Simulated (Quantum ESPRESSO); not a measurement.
# In: projected density-of-states run

System: In (I4/mmm, 1 atom in the cell).
Method: Kohn-Sham DFT of a periodic cell, PBE with rVV10, PseudoDojo 0.4 SR PBE stringent, no spin polarisation (Quantum ESPRESSO 7.5).

The structure derives from an entry of the Crystallography Open Database.

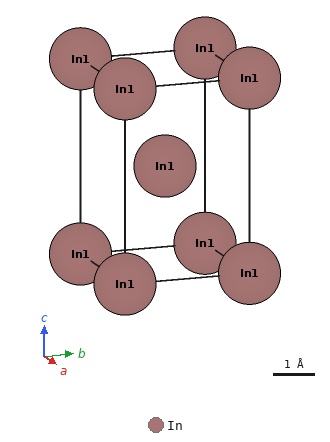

*The structure as given in the input (spheres-only view of the cell 2 times as large as that of the calculation, set on its symmetry axes, seen slightly off an axis; atoms are numbered from 1 in the order of the input). An atom can appear more than once, as a periodic image.*

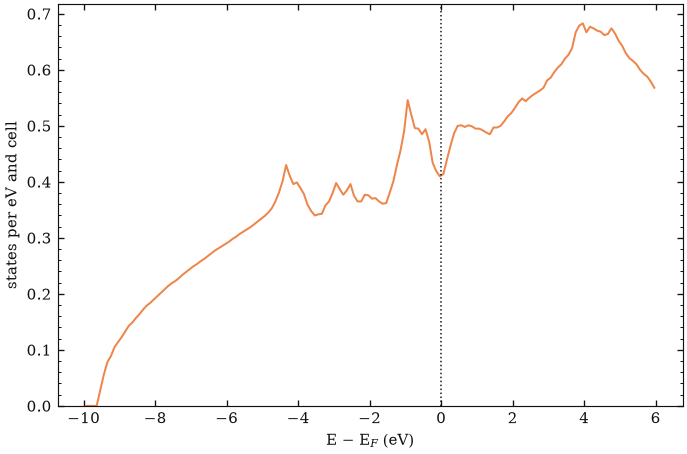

*Density of states from the levels on the mesh of the run, whose fine structure reflects that mesh, with energies from the Fermi level of the run.*

At the top of the window the curve may fall because the computed bands end.

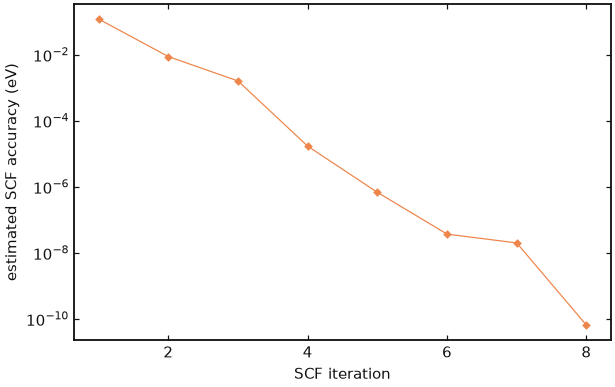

*Convergence of the self-consistent field: estimated SCF accuracy against the iteration.*

The field takes 8 iterations in all.

The input that produced these results follows, with the program's output.

Input file:
```
&CONTROL
  calculation = 'scf'
  prefix = 'pwscf'
  outdir = './tmp'
  pseudo_dir = './pseudo'
  tprnfor = .true.
  tstress = .true.
  disk_io = 'low'
/
&SYSTEM
  ibrav = 0
  A = 3.37690644
  nat = 1
  ntyp = 1
  ecutwfc = 66
  nbnd = 17
  input_dft = 'sla+pw+pbx+pbc+vv10'
  occupations = 'smearing'
  smearing = 'gaussian'
  degauss = 0.01469973
/
&ELECTRONS
  conv_thr = 2d-10
  electron_maxstep = 120
  mixing_beta = 0.5
  diago_david_ndim = 3
/
ATOMIC_SPECIES
In   114.8180 In.upf
CELL_PARAMETERS alat
  -0.4813488407    0.4813488407    0.7325343606
   0.4813488407   -0.4813488407    0.7325343606
   0.4813488407    0.4813488407   -0.7325343606
ATOMIC_POSITIONS alat
In     0.0000000000    0.0000000000    0.0000000000
K_POINTS automatic
11 11 11 0 0 0
```

File nscf.in:
```
&CONTROL
  calculation = 'nscf'
  prefix = 'pwscf'
  outdir = './tmp'
  pseudo_dir = './pseudo'
  disk_io = 'low'
/
&SYSTEM
  ibrav = 0
  A = 3.37690644
  nat = 1
  ntyp = 1
  ecutwfc = 66
  nbnd = 17
  input_dft = 'sla+pw+pbx+pbc+vv10'
  occupations = 'tetrahedra_opt'
/
&ELECTRONS
  conv_thr = 1d-08
  electron_maxstep = 120
  mixing_beta = 0.5
  diago_david_ndim = 3
/
ATOMIC_SPECIES
In   114.8180 In.upf
CELL_PARAMETERS alat
  -0.4813488407    0.4813488407    0.7325343606
   0.4813488407   -0.4813488407    0.7325343606
   0.4813488407    0.4813488407   -0.7325343606
ATOMIC_POSITIONS alat
In     0.0000000000    0.0000000000    0.0000000000
K_POINTS automatic
17 17 17 0 0 0
```

File projwfc.in:
```
&PROJWFC
  prefix = 'pwscf'
  outdir = './tmp'
  filpdos = 'p'
  Emin = -2
  Emax = 23
  DeltaE = 0.05
/
```

Run as:
```bash
OMP_NUM_THREADS=1 pw.x -in pw.in > pw.out
OMP_NUM_THREADS=1 pw.x -in nscf.in > nscf.out
OMP_NUM_THREADS=1 projwfc.x -in projwfc.in > projwfc.out
```

What the program printed:
```
This program is part of the open-source Quantum ESPRESSO suite
     for quantum simulation of materials; please cite
         "P. Giannozzi et al., J. Phys.:Condens. Matter 21 395502 (2009);
         "P. Giannozzi et al., J. Phys.:Condens. Matter 29 465901 (2017);
         "P. Giannozzi et al., J. Chem. Phys. 152 154105 (2020);
          URL
     in publications or presentations arising from this work. More details at

     IMPORTANT: XC functional enforced from input :
     Exchange-correlation= SLA+PW+PBX+PBC+VV10
                           (   1   4   3   4  26   0   0)
     Any further DFT definition will be discarded
     Please, verify this is what you really want

     Message from routine setup:
     using ibrav=0 with symmetry is DISCOURAGED, use correct ibrav instead

     G-vector sticks info
     --------------------
     sticks:   dense  smooth     PW     G-vecs:    dense   smooth      PW
     Sum         855     855    273                12761    12761    2293

     Using Slab Decomposition

     bravais-lattice index     =            0
     lattice parameter (alat)  =       6.3814  a.u.
     unit-cell volume          =     176.4256 (a.u.)^3
     number of atoms/cell      =            1
     number of atomic types    =            1
     number of electrons       =        21.00
     number of Kohn-Sham states=           17
     kinetic-energy cutoff     =      66.0000  Ry
     charge density cutoff     =     264.0000  Ry
     scf convergence threshold =      2.0E-10
     mixing beta               =       0.5000
     number of iterations used =            8  plain     mixing
     Exchange-correlation= SLA+PW+PBX+PBC+VV10
                           (   1   4   3   4  26   0   0)

     celldm(1)=   6.381428  celldm(2)=   0.000000  celldm(3)=   0.000000
     celldm(4)=   0.000000  celldm(5)=   0.000000  celldm(6)=   0.000000

     crystal axes: (cart. coord. in units of alat)
               a(1) = (  -0.481349   0.481349   0.732534 )
               a(2) = (   0.481349  -0.481349   0.732534 )
               a(3) = (   0.481349   0.481349  -0.732534 )

     reciprocal axes: (cart. coord. in units 2 pi/alat)
               b(1) = ( -0.000000  1.038748  0.682562 )
               b(2) = (  1.038748 -0.000000  0.682562 )
               b(3) = (  1.038748  1.038748  0.000000 )

     PseudoPot. # 1 for In read from file:
     In.upf
     Pseudo is Norm-conserving + core correction, Zval = 21.0
     Generated using ONCVPSP code by D. R. Hamann
     Using radial grid of 1964 points,  6 beta functions with:
                l(1) =   0
                l(2) =   0
                l(3) =   1
                l(4) =   1
                l(5) =   2
                l(6) =   2

     atomic species   valence    mass     pseudopotential
     In               21.00   114.81800     In( 1.00)

     16 Sym. Ops., with inversion, found

   Cartesian axes

     site n.     atom                  positions (alat units)
         1        In     tau(   1) = (   0.0000000   0.0000000   0.0000000  )

     number of k points=   126  Gaussian smearing, width (Ry)=  0.0147

     Number of k-points >= 100: set verbosity='high' to print them.

     Dense  grid:    12761 G-vectors     FFT dimensions: (  36,  36,  36)

     Initial potential from superposition of free atoms

     starting charge      20.9961, renormalised to      21.0000

Carrying out rVV10 run using the following parameters:
Nqs =      20    Nr_points =    1024   r_max =   100.000
b_value =  6.30000    beta =  0.00901
     q_mesh =  0.00010000  0.00030000  0.00058939  0.00100810
               0.00161396  0.00249058  0.00375900  0.00559430
               0.00824984  0.01209221  0.01765183  0.02569619
               0.03733578  0.05417739  0.07854596  0.11380545
               0.16482331  0.23864234  0.34545298  0.50000000

Gradients computed in Reciprocal space

     Starting wfcs are   13 randomized atomic wfcs +    4 random wfcs

     Self-consistent Calculation

     iteration #  1     ecut=    66.00 Ry     beta= 0.50
     Davidson diagonalization with overlap
     ethr =  1.00E-02,  avg # of iterations =  4.2

     Threshold (ethr) on eigenvalues was too large:
     Diagonalizing with lowered threshold

     Davidson diagonalization with overlap
     ethr =  3.94E-05,  avg # of iterations =  2.4

     total energy              =    -398.71678165 Ry
     estimated scf accuracy    <       0.00850473 Ry

     iteration #  2     ecut=    66.00 Ry     beta= 0.50
     Davidson diagonalization with overlap
     ethr =  4.05E-05,  avg # of iterations =  2.0

     total energy              =    -398.71834880 Ry
     estimated scf accuracy    <       0.00064489 Ry

     iteration #  3     ecut=    66.00 Ry     beta= 0.50
     Davidson diagonalization with overlap
     ethr =  3.07E-06,  avg # of iterations =  1.7

     total energy              =    -398.71835485 Ry
     estimated scf accuracy    <       0.00012118 Ry

     iteration #  4     ecut=    66.00 Ry     beta= 0.50
     Davidson diagonalization with overlap
     ethr =  5.77E-07,  avg # of iterations =  1.0

     total energy              =    -398.71836153 Ry
     estimated scf accuracy    <       0.00000123 Ry

     iteration #  5     ecut=    66.00 Ry     beta= 0.50
     Davidson diagonalization with overlap
     ethr =  5.87E-09,  avg # of iterations =  2.0

     total energy              =    -398.71836167 Ry
     estimated scf accuracy    <       0.00000005 Ry

     iteration #  6     ecut=    66.00 Ry     beta= 0.50
     Davidson diagonalization with overlap
     ethr =  2.59E-10,  avg # of iterations =  1.9

     total energy              =    -398.71836168 Ry
     estimated scf accuracy    <          2.7E-09 Ry

     iteration #  7     ecut=    66.00 Ry     beta= 0.50
     Davidson diagonalization with overlap
     ethr =  1.26E-11,  avg # of iterations =  2.1

     total energy              =    -398.71836168 Ry
     estimated scf accuracy    <          1.5E-09 Ry

     iteration #  8     ecut=    66.00 Ry     beta= 0.50
     Davidson diagonalization with overlap
     ethr =  7.05E-12,  avg # of iterations =  2.0

     End of self-consistent calculation

     Number of k-points >= 100: set verbosity='high' to print the bands.

     the Fermi energy is    12.7384 ev

!    total energy              =    -398.71836168 Ry
     estimated scf accuracy    <          4.8E-12 Ry
     smearing contrib. (-TS)   =      -0.00070751 Ry
     internal energy E=F+TS    =    -398.71765417 Ry

     The total energy is F=E-TS. E is the sum of the following terms:
     one-electron contribution =    -236.47295686 Ry
     hartree contribution      =     120.78099080 Ry
     xc contribution           =     -55.94988162 Ry
     ewald contribution        =    -227.07580649 Ry

     convergence has been achieved in   8 iterations

     Forces acting on atoms (cartesian axes, Ry/au):

     atom    1 type  1   force =     0.00000000    0.00000000    0.00000000

     Total force =     0.000000     Total SCF correction =     0.000000

     Computing stress (Cartesian axis) and pressure

          total   stress  (Ry/bohr**3)                   (kbar)     P=      -78.91
  -0.00052168   0.00000000   0.00000000          -76.74        0.00        0.00
   0.00000000  -0.00052168   0.00000000            0.00      -76.74        0.00
   0.00000000   0.00000000  -0.00056593            0.00        0.00      -83.25

=------------------------------------------------------------------------------=
   JOB DONE.
=------------------------------------------------------------------------------=
```

File nscf.out:
```
This program is part of the open-source Quantum ESPRESSO suite
     for quantum simulation of materials; please cite
         "P. Giannozzi et al., J. Phys.:Condens. Matter 21 395502 (2009);
         "P. Giannozzi et al., J. Phys.:Condens. Matter 29 465901 (2017);
         "P. Giannozzi et al., J. Chem. Phys. 152 154105 (2020);
          URL
     in publications or presentations arising from this work. More details at

     IMPORTANT: XC functional enforced from input :
     Exchange-correlation= SLA+PW+PBX+PBC+VV10
                           (   1   4   3   4  26   0   0)
     Any further DFT definition will be discarded
     Please, verify this is what you really want

     Atomic positions and unit cell read from directory:
     ./tmp/pwscf.save/

     Message from routine setup:
     using ibrav=0 with symmetry is DISCOURAGED, use correct ibrav instead
     [opt_tetra]  Optimized tetrahedron method is used.

     G-vector sticks info
     --------------------
     sticks:   dense  smooth     PW     G-vecs:    dense   smooth      PW
     Sum         855     855    277                12761    12761    2317

     Using Slab Decomposition

     bravais-lattice index     =            0
     lattice parameter (alat)  =       6.3814  a.u.
     unit-cell volume          =     176.4256 (a.u.)^3
     number of atoms/cell      =            1
     number of atomic types    =            1
     number of electrons       =        21.00
     number of Kohn-Sham states=           17
     kinetic-energy cutoff     =      66.0000  Ry
     charge density cutoff     =     264.0000  Ry
     Exchange-correlation= SLA+PW+PBX+PBC+VV10
                           (   1   4   3   4  26   0   0)

     celldm(1)=   6.381428  celldm(2)=   0.000000  celldm(3)=   0.000000
     celldm(4)=   0.000000  celldm(5)=   0.000000  celldm(6)=   0.000000

     crystal axes: (cart. coord. in units of alat)
               a(1) = (  -0.481349   0.481349   0.732534 )
               a(2) = (   0.481349  -0.481349   0.732534 )
               a(3) = (   0.481349   0.481349  -0.732534 )

     reciprocal axes: (cart. coord. in units 2 pi/alat)
               b(1) = (  0.000000  1.038748  0.682562 )
               b(2) = (  1.038748  0.000000  0.682562 )
               b(3) = (  1.038748  1.038748  0.000000 )

     PseudoPot. # 1 for In read from file:
     In.upf
     Pseudo is Norm-conserving + core correction, Zval = 21.0
     Generated using ONCVPSP code by D. R. Hamann
     Using radial grid of 1964 points,  6 beta functions with:
                l(1) =   0
                l(2) =   0
                l(3) =   1
                l(4) =   1
                l(5) =   2
                l(6) =   2

     atomic species   valence    mass     pseudopotential
     In               21.00   114.81800     In( 1.00)

     16 Sym. Ops., with inversion, found

   Cartesian axes

     site n.     atom                  positions (alat units)
         1        In     tau(   1) = (   0.0000000   0.0000000   0.0000000  )

     number of k points=   405 (tetrahedron method)

     Number of k-points >= 100: set verbosity='high' to print them.

     Dense  grid:    12761 G-vectors     FFT dimensions: (  36,  36,  36)

     The potential is recalculated from file :
     ./tmp/pwscf.save/charge-density

Carrying out rVV10 run using the following parameters:
Nqs =      20    Nr_points =    1024   r_max =   100.000
b_value =  6.30000    beta =  0.00901
     q_mesh =  0.00010000  0.00030000  0.00058939  0.00100810
               0.00161396  0.00249058  0.00375900  0.00559430
               0.00824984  0.01209221  0.01765183  0.02569619
               0.03733578  0.05417739  0.07854596  0.11380545
               0.16482331  0.23864234  0.34545298  0.50000000

Gradients computed in Reciprocal space

     Starting wfcs are   13 randomized atomic wfcs +    4 random wfcs

     Band Structure Calculation
     Davidson diagonalization with overlap

     ethr =  4.76E-11,  avg # of iterations = 18.0

     End of band structure calculation

     Number of k-points >= 100: set verbosity='high' to print the bands.

     the Fermi energy is    12.7269 ev
     (compare with:    12.7384 eV, computed in scf)

=------------------------------------------------------------------------------=
   JOB DONE.
=------------------------------------------------------------------------------=
```

File projwfc.out:
```
This program is part of the open-source Quantum ESPRESSO suite
     for quantum simulation of materials; please cite
         "P. Giannozzi et al., J. Phys.:Condens. Matter 21 395502 (2009);
         "P. Giannozzi et al., J. Phys.:Condens. Matter 29 465901 (2017);
         "P. Giannozzi et al., J. Chem. Phys. 152 154105 (2020);
          URL
     in publications or presentations arising from this work. More details at

     ./tmp/pwscf.save/

     IMPORTANT: XC functional enforced from input :
     Exchange-correlation= PBE-VV10
                           (   0   0   3   4  26   0   0)
     Any further DFT definition will be discarded
     Please, verify this is what you really want

     G-vector sticks info
     --------------------
     sticks:   dense  smooth     PW     G-vecs:    dense   smooth      PW
     Sum         855     855    277                12761    12761    2317

     Using Slab Decomposition

Carrying out rVV10 run using the following parameters:
Nqs =      20    Nr_points =    1024   r_max =   100.000
b_value =  6.30000    beta =  0.00901
     q_mesh =  0.00010000  0.00030000  0.00058939  0.00100810
               0.00161396  0.00249058  0.00375900  0.00559430
               0.00824984  0.01209221  0.01765183  0.02569619
               0.03733578  0.05417739  0.07854596  0.11380545
               0.16482331  0.23864234  0.34545298  0.50000000

Gradients computed in Reciprocal space

     Optimized tetrahedron method (read from file)
     [opt_tetra]  Optimized tetrahedron method is used.

     Calling projwave ....

  Problem Sizes
  natomwfc =           13
  nbnd     =           17
  nkstot   =          405
  npwx     =         1624
  nkb      =           18

     Atomic states used for projection
     (read from pseudopotential files):

     state #   1: atom   1 (In ), wfc  1 (l=0 m= 1)
     state #   2: atom   1 (In ), wfc  2 (l=1 m= 1)
     state #   3: atom   1 (In ), wfc  2 (l=1 m= 2)
     state #   4: atom   1 (In ), wfc  2 (l=1 m= 3)
     state #   5: atom   1 (In ), wfc  3 (l=2 m= 1)
     state #   6: atom   1 (In ), wfc  3 (l=2 m= 2)
     state #   7: atom   1 (In ), wfc  3 (l=2 m= 3)
     state #   8: atom   1 (In ), wfc  3 (l=2 m= 4)
     state #   9: atom   1 (In ), wfc  3 (l=2 m= 5)
     state #  10: atom   1 (In ), wfc  4 (l=0 m= 1)
     state #  11: atom   1 (In ), wfc  5 (l=1 m= 1)
     state #  12: atom   1 (In ), wfc  5 (l=1 m= 2)
     state #  13: atom   1 (In ), wfc  5 (l=1 m= 3)

[... projections at each k point ...]
Lowdin Charges:

     Atom #   1: total charge =  20.9839, s =  3.3155,
     Atom #   1: total charge =  20.9839, p =  7.6841, pz=  2.5416, px=  2.5713, py=  2.5713,
     Atom #   1: total charge =  20.9839, d =  9.9843, dz2=  1.9969, dxz=  1.9970, dyz=  1.9970, dx2-y2=  1.9958, dxy=  1.9976,
     Spilling Parameter:   0.0008

=------------------------------------------------------------------------------=
   JOB DONE.
=------------------------------------------------------------------------------=
```

Results in brief:

```json
{"quantity": "outcome", "value": "converged"}
{"quantity": "space group (tolerance 0.01 Å)", "value": "I4/mmm (139)"}
{"quantity": "electrons treated", "value": "21"}
{"quantity": "free energy", "value": "−5424.8397 eV"}
{"quantity": "Fermi energy", "value": "12.738 eV"}
{"quantity": "gap on the k-point mesh", "value": "none (metallic)"}
{"quantity": "pressure", "value": "−7.89 GPa"}
{"quantity": "largest force (length of the vector)", "value": "under 0.001 eV/Å"}
{"quantity": "hardware", "value": "1 thread of Intel Xeon @ 2.80GHz (Skylake/Cascade Lake), 24 GiB of memory available, shared host"}
{"quantity": "wall time", "value": "2 min"}
{"quantity": "peak memory", "value": "0.2 GiB"}
```

Notes:

Settings noted for this run: diago_david_ndim set to 3; ecut_scale set to 0.8. The settings depart from the standard set-up of this series, which can bear on the numbers. Further notes kept with the run: rVV10 parameter b fitted to another functional. Points of doubt noted for this run: rvv10 parameter b fitted to another functional.
